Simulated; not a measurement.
Read the following structure.

```cif
data_structure
_symmetry_space_group_name_H-M 'P 1'
_symmetry_Int_Tables_number 1
_cell_length_a 3.9557
_cell_length_b 3.9557
_cell_length_c 3.9557
_cell_angle_alpha 90.000
_cell_angle_beta 90.000
_cell_angle_gamma 90.000
_cell_volume 61.90
loop_
_atom_site_label
_atom_site_type_symbol
_atom_site_fract_x
_atom_site_fract_y
_atom_site_fract_z
_atom_site_occupancy
Ti1 Ti 0.00000 0.00000 0.00000 1
Al1 Al 0.50000 0.50000 0.00000 1
Al2 Al 0.50000 0.00000 0.50000 1
Al3 Al 0.00000 0.50000 0.50000 1
```

Work out the structure from the coordinates.

The structure is one of TiAl3. It belongs to space group Pm-3m (No. 221) and has a primitive cubic lattice. Its structure type: Cu₃Au (L1₂) type. Content of the cell: 1 Ti, 3 Al (Z = 1). Each Ti atom is coordinated by twelve Al in a cuboctahedral arrangement at 2.80 Å. About every Al there are eight Al and four Ti in a cuboctahedral arrangement (2.80 Å to Al, 2.80 Å to Ti). The bonds build a three-dimensional framework.

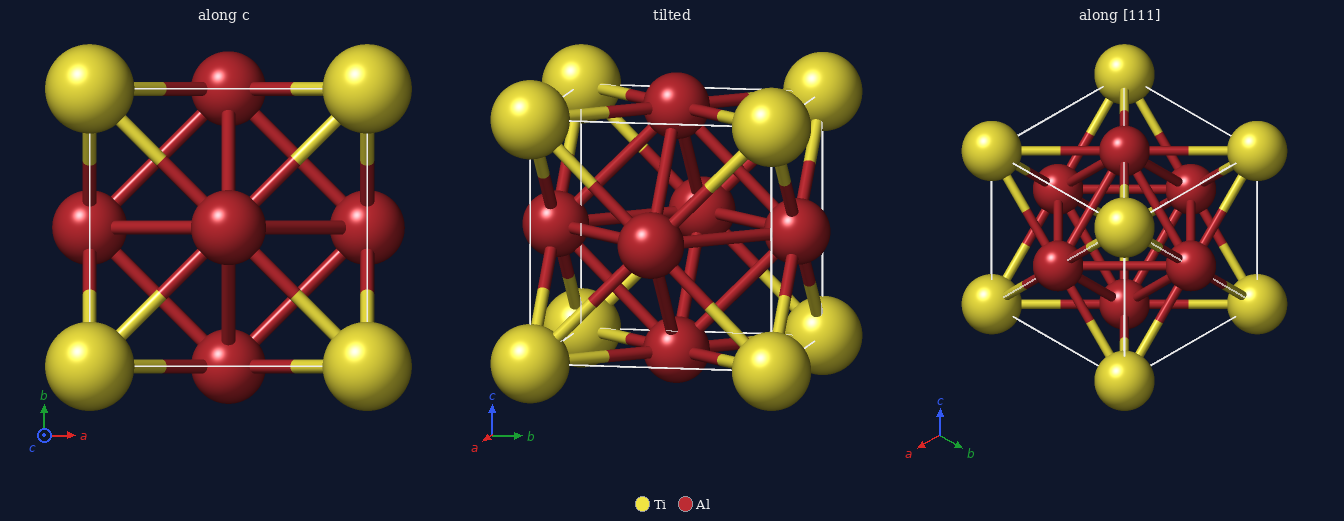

Shown here is a ball-and-stick view of the crystal, taken along the c axis, slightly off an axis and along [111]. The conventional unit cell is outlined; an atom on or near a face, edge or corner is repeated at each equivalent position.

Origin of the cell: a structure listed in the Materials Project. Earlier steps of the study, as a rule a relaxation of our own, may have changed the cell and positions, so they can lie some per cent off the listed ones. It was run through an electronic-structure code as a DFT input.

Run time: a run of the PBEsol single point behind this (4 atoms in its input) needed 0.58 s of wall time on one thread of Intel Xeon 6975P-C (Granite Rapids), with a peak memory of 0.35 GiB. The command was `dft run input.yaml --threads 1 --pin off --max-ram 2560MiB --backend cpu --events-out ev --progress --plain --runs-dir out`. The host was shared, and the program was a development build.
